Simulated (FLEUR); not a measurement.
**Energy of TlI along an even scaling of the cell**

System: TlI (Pm-3m, 2 atoms in the cell).
Method: Kohn-Sham DFT of a periodic cell, PBEsol, all-electron, no spin polarisation (FLEUR MaX-R8.1 (later development tree)).

The 7 runs differ only in the geometry, by an even scaling of the cell at fixed fractional positions. The structure derives from an entry of the Crystallography Open Database.

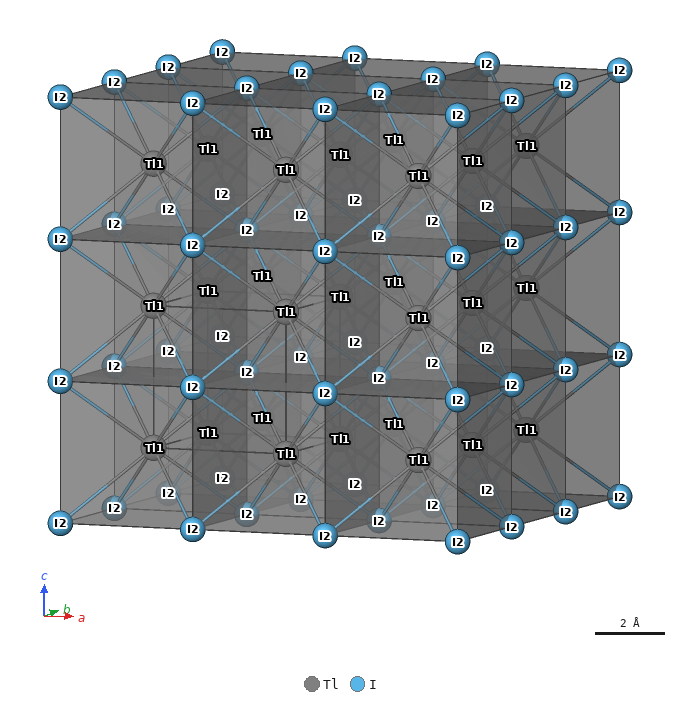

Figure 1. The structure of run 4 (polyhedral view of the cell of the calculation, repeated 2 × 2 × 2, seen slightly off an axis; polyhedra are completed across the faces of the cell; atoms are numbered from 1 in the order of the input). An atom can appear more than once, as a periodic image.

## Input of run 4
```
<?xml version="1.0" encoding="UTF-8" standalone="no"?>
<fleurInput fleurInputVersion="0.39">
   <comment>
      TlI                                                                                                 
   </comment>
   <calculationSetup>
      <cutoffs Kmax="4.1" Gmax="12.7" GmaxXC="12.7" numbands="0"/>
      <scfLoop itmax="60" minDistance="0.00001" maxIterBroyd="15" imix="Anderson" alpha="0.05" precondParam="0.0" spinf="2.0" sdNocoIR="T"/>
      <coreElectrons ctail="T" frcor="F" kcrel="0" coretail_lmax="0"/>
      <xcFunctional name="PBEs" relativisticCorrections="F"/>
      <magnetism jspins="1"/>
      <soc l_soc="F" theta="0.0" phi="0.0" spav="F"/>
      <expertModes spex="0" secvar="F"/>
      <geometryOptimization l_f="T" forcealpha="1.0" forcemix="BFGS" epsdisp="0.0005" epsforce="0.0002"/>
      <ldaU l_linMix="F" mixParam="0.05" spinf="1.0"/>
   </calculationSetup>
   <cell>
      <bzIntegration valenceElectrons="42.0" mode="hist" fermiSmearingEnergy="0.00183747">
         <kPointListSelection listName="default-1"/>
         <!-- k-points included here -->
         <xi:include xmlns:xi="http://www.w3.org/2001/XInclude" href="kpts.xml"> </xi:include>
      </bzIntegration>
      <!-- symmetry operations included here -->
      <xi:include xmlns:xi="http://www.w3.org/2001/XInclude" href="sym.xml"> </xi:include>
      <bulkLattice scale="1.0">
         <bravaisMatrix>
            <row-1>    7.9330702710708003     0.0000000000000000     0.0000000000000000</row-1>
            <row-2>    0.0000000000000000     7.9330702710708003     0.0000000000000000</row-2>
            <row-3>    0.0000000000000000     0.0000000000000000     7.9330702710708003</row-3>
         </bravaisMatrix>
      </bulkLattice>
   </cell>
   <atomSpecies>
      <species name="Thallium (Tl)" element="Tl" atomicNumber="81">
         <mtSphere radius="2.66" gridPoints="879" logIncrement="0.015"/>
         <atomicCutoffs lmax="10" lnonsphr="10"/>
         <electronConfig flipSpins="F">
            <coreConfig>(1s1/2) (2s1/2) (2p1/2) (2p3/2) (3s1/2) (3p1/2) (3p3/2) (4s1/2) (3d3/2) (3d5/2) (4p1/2) (4p3/2) (4d3/2) (4d5/2) (4f5/2) (4f7/2) (5s1/2)</coreConfig>
            <valenceConfig>(5p1/2) (5p3/2) (6s1/2) (5d3/2) (5d5/2) (6p1/2) (6p3/2)</valenceConfig>
            <stateOccupation state="(6p1/2)" spinUp="0.166667" spinDown="0.166667"/>
            <stateOccupation state="(6p3/2)" spinUp="0.333333" spinDown="0.333333"/>
         </electronConfig>
         <energyParameters s="6" p="6" d="5" f="5"/>
         <lo type="SCLO" l="1" n="5" eDeriv="0"/>
         <lo type="SCLO" l="1" n="5" eDeriv="1"/>
         <lo type="SCLO" l="0" n="6" eDeriv="2"/>
         <lo type="SCLO" l="2" n="5" eDeriv="2"/>
         <lo type="SCLO" l="3" n="5" eDeriv="2"/>
      </species>
      <species name="Iodine (I)" element="I" atomicNumber="53">
         <mtSphere radius="2.66" gridPoints="879" logIncrement="0.015"/>
         <atomicCutoffs lmax="10" lnonsphr="10"/>
         <electronConfig flipSpins="F">
            <coreConfig>(1s1/2) (2s1/2) (2p1/2) (2p3/2) (3s1/2) (3p1/2) (3p3/2) (4s1/2) (3d3/2) (3d5/2)</coreConfig>
            <valenceConfig>(4p1/2) (4p3/2) (5s1/2) (4d3/2) (4d5/2) (5p1/2) (5p3/2)</valenceConfig>
            <stateOccupation state="(5p1/2)" spinUp="0.833333" spinDown="0.833333"/>
            <stateOccupation state="(5p3/2)" spinUp="1.666667" spinDown="1.666667"/>
         </electronConfig>
         <energyParameters s="5" p="5" d="5" f="4"/>
         <lo type="SCLO" l="1" n="4" eDeriv="0"/>
         <lo type="SCLO" l="1" n="4" eDeriv="1"/>
         <lo type="SCLO" l="2" n="4" eDeriv="0"/>
         <lo type="SCLO" l="2" n="4" eDeriv="1"/>
         <lo type="SCLO" l="0" n="5" eDeriv="2"/>
         <lo type="SCLO" l="3" n="4" eDeriv="2"/>
      </species>
   </atomSpecies>
   <atomGroups>
      <atomGroup species="Thallium (Tl)">
         <relPos label="                   1">.0000000000 .0000000000 .0000000000</relPos>
         <force calculate="T" relaxXYZ="TTT"/>
      </atomGroup>
      <atomGroup species="Iodine (I)">
         <relPos label="                   2">1.000/2.000 1.000/2.000 1.000/2.000</relPos>
         <force calculate="T" relaxXYZ="TTT"/>
      </atomGroup>
   </atomGroups>
   <output dos="F" band="F" slice="F">
      <checks vchk="F" cdinf="F"/>
      <bandDOS minEnergy="-.5*Htr" maxEnergy="0.5*Htr" sigma="0.015" storeEVData="T"/>
      <vacuumDOS vacdos="F" integ="F" star="F" nstars="0" locx1="0.0" locy1="0.0" locx2="0.0" locy2="0.0" nstm="0" tworkf="0.0"/>
      <unfoldingBand unfoldBand="F" supercellX="1" supercellY="1" supercellZ="1"/>
      <plotting iplot="0" polar="F">
         <plot TwoD="T" vec1="  1.0  0.0  0.0" vec2="  0.0  1.0  0.0" vec3="  0.0  0.0  1.0" zero="  0.0  0.0  0.0" file="plot"/>
      </plotting>
      <chargeDensitySlicing numkpt="0" minEigenval="0.0" maxEigenval="0.0" nnne="0" pallst="F"/>
      <specialOutput eonly="F"/>
      <moessbauerParams electricFieldGradient="T" isomerShift="T" coreHyperfine="T" valenceHyperfine="T"/>
      <magneticCircularDichroism mcd="F" energyLo="-10.0" energyUp="0.0"/>
   </output>
  <!-- We include the file relax.xml here to enable relaxations (see documentation) -->
  <xi:include xmlns:xi="http://www.w3.org/2001/XInclude" href="relax.xml"> <xi:fallback/> </xi:include>
</fleurInput>
```

Command:
```bash
inpgen -f crystal.txt -profile fastHighL; fleur_MPI
```

Run 2 has the same physical settings and fractional positions; its lattice vectors (Å) are:
```
   4.141263    0.000000    0.000000
   0.000000    4.141263    0.000000
   0.000000    0.000000    4.141263
```

## Results, with one run withheld

```tsv
run	volume per atom (Å³)	free energy per atom, from the lowest run given (meV)	gap on the mesh (eV)
1	34.772	0.00	1.29
2	35.511	?	?
3	36.251	0.38	1.45
4	36.991	3.60	1.52
5	37.731	8.48	1.59
6	38.471	14.78	1.65
7	39.211	22.46	1.71
```

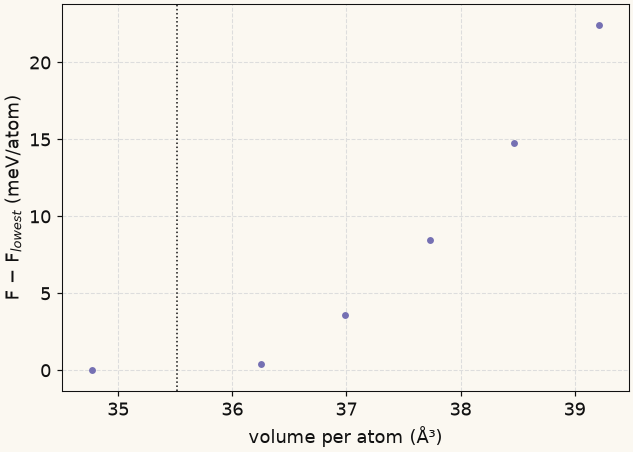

Figure 2. Free energy per atom of the runs given; the dotted line marks run 2.

Estimate the energy of run 2 from the others.

A cubic polynomial in V^(−2/3) (the Birch–Murnaghan form), fitted to the 6 runs given, misses them by at most 0.03 meV per atom. With x = V^(−2/3) − 0.08975 Å⁻², it reads F = 4.7542 − 3794.3 x + 6.2391e+05 x² + 4.1521e+06 x³ (meV per atom). At run 2 it gives −0.89 meV per atom, and the run itself gives −0.92. The fit has its minimum at 35.429 Å³ per atom, where V d²F/dV² gives 22.8 GPa: the bulk modulus at this level, since symmetry fixes the shape and the positions. The gap on the mesh goes, without turning, from 1.29 eV in run 1 to 1.71 eV in run 7; run 2 has 1.37 eV. These are gaps of this functional on this mesh, which can miss the band edges; they aren't the measured gap.

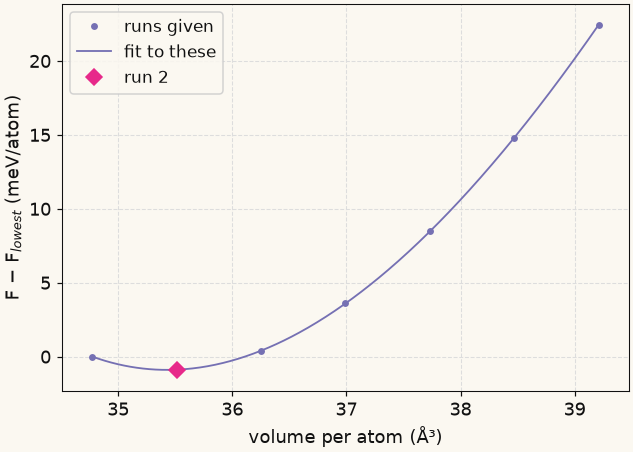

Figure 3. The fit and the withheld run.

## Output (run 2)
```
Welcome to FLEUR        (www.flapw.de)
      MaX-Release 8.1          (www.max-centre.eu)

 ========== k-point set info ==========
 Selected k-point list: default-1
 k-point list type: mesh
 6 x 6 x 6
 Number of k points: 20

 ------------Calculation Setup---------------------------
 Number of MPI-tasks      :            1
 Number of PE/node        :            1
 Number of OMP-threads    :            1
 Most efficient MPI parallelization for:
           1           2           4           5          10          20
 Additional eigenvalue parallelization possible
 Number of basis functions:          671
 Approximate size of matrices (H+S) per k-point:         0.007 GB
 --------------------------------------------------------

 Iteration:     1   Distance:       7.46890446 me/bohr^3

 Iteration:     2   Distance:       7.00741117 me/bohr^3

 Iteration:     3   Distance:       2.88276706 me/bohr^3

 Iteration:     4   Distance:       0.74286804 me/bohr^3

 Iteration:     5   Distance:       0.57156067 me/bohr^3

 Iteration:     6   Distance:       0.11776594 me/bohr^3

 Iteration:     7   Distance:       0.05343811 me/bohr^3

 Iteration:     8   Distance:       0.02676591 me/bohr^3

 Iteration:     9   Distance:       0.00410739 me/bohr^3

 Iteration:    10   Distance:       0.00458188 me/bohr^3

 Iteration:    11   Distance:       0.00054705 me/bohr^3

 Iteration:    12   Distance:       0.00014531 me/bohr^3

 Iteration:    13   Distance:       0.00011989 me/bohr^3

 Iteration:    14   Distance:       0.00001274 me/bohr^3

 Iteration:    15   Distance:       0.00000174 me/bohr^3

 ********************************************************************
 Run finished successfully
 Stop message:
   all done
 ********************************************************************
```

Notes: Spin–orbit coupling is left out, which matters for Tl.

Wall time of the runs with 2 atoms in the input: PBEsol equation of state (6 runs), 54 to 68 s each; PBEsol single point, 83 s. They ran on one thread of Arm Neoverse V2. The times give a sense of scale, and aren't a controlled comparison. The hosts were shared with other jobs.
